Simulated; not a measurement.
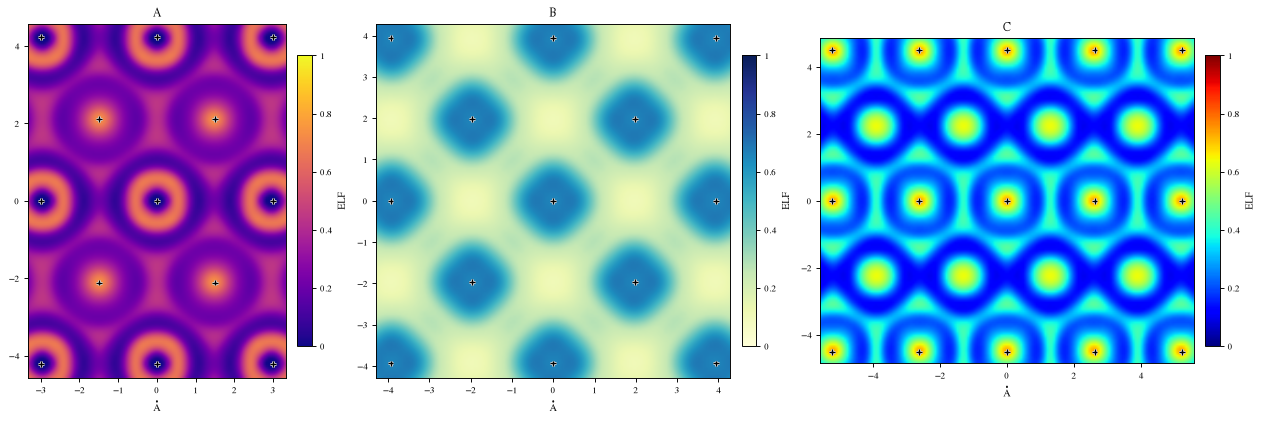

The ELF of 3 systems, each on a plane through atoms (crosses mark nuclei in the plane).

These are results of an electronic-structure code, DFT r2SCAN, scalar-relativistic, plane waves, PAW, not measurements.

System 1: Pt, the (010) plane of the conventional cell. Space group Fm-3m.

```
CELL_PARAMETERS angstrom
3.94022 0.00000 0.00000
0.00000 3.94022 0.00000
0.00000 0.00000 3.94022
ATOMIC_POSITIONS crystal
Pt 0.00000 0.00000 0.00000
Pt 0.50000 0.50000 0.00000
Pt 0.50000 0.00000 0.50000
Pt 0.00000 0.50000 0.50000
```

System 2: TiNi, the (101̄) plane of the conventional cell. Space group Pm-3m; the program warned that a starting moment wasn't kept; spin-polarised, but the moments vanished.

System 3: Hf2Ni, the (110) plane of the conventional cell. Space group I4/mcm; computed without spin polarisation.

```
Hf Ni
1.0
     6.37457    0.00000    0.00000
     0.00000    6.37457    0.00000
     0.00000    0.00000    5.23350
Hf Ni
8 4
Direct
  0.16516 0.66516 0.00000
  0.66516 0.16516 0.50000
  0.33484 0.16516 0.00000
  0.83484 0.66516 0.50000
  0.83484 0.33484 0.00000
  0.33484 0.83484 0.50000
  0.16516 0.33484 0.50000
  0.66516 0.83484 0.00000
  0.00000 0.00000 0.25000
  0.50000 0.50000 0.75000
  0.00000 0.00000 0.75000
  0.50000 0.50000 0.25000
```

### Match each panel to its system.

Panel A is system 2, TiNi: the plane holds Ti and Ni. Ti–Ni (2.59 Å): the ELF is about 0.25 at the midpoint: no localised pair shows between them. Panel B is system 1, Pt: the plane holds Pt. Pt–Pt (2.79 Å): the ELF is about 0.30 at the midpoint; no localised pair shows between them. Panel C is system 3, Hf2Ni: the plane holds Ni. Ni–Ni (2.62 Å): the ELF is about 0.40 at the midpoint.

Timing: 3 timed runs behind this (r2SCAN cell relaxation) took 14 s to 8.8 min of wall time each, on 1 to 2 threads of Arm Neoverse V2 or Intel Xeon Platinum 8488C (Sapphire Rapids). Launch command of the longest: `dft run input.yaml --threads 1 --pin off --max-ram 2560MiB --backend cpu --events-out ev --progress --plain --runs-dir out`. The hosts were shared, and the program was a development build.
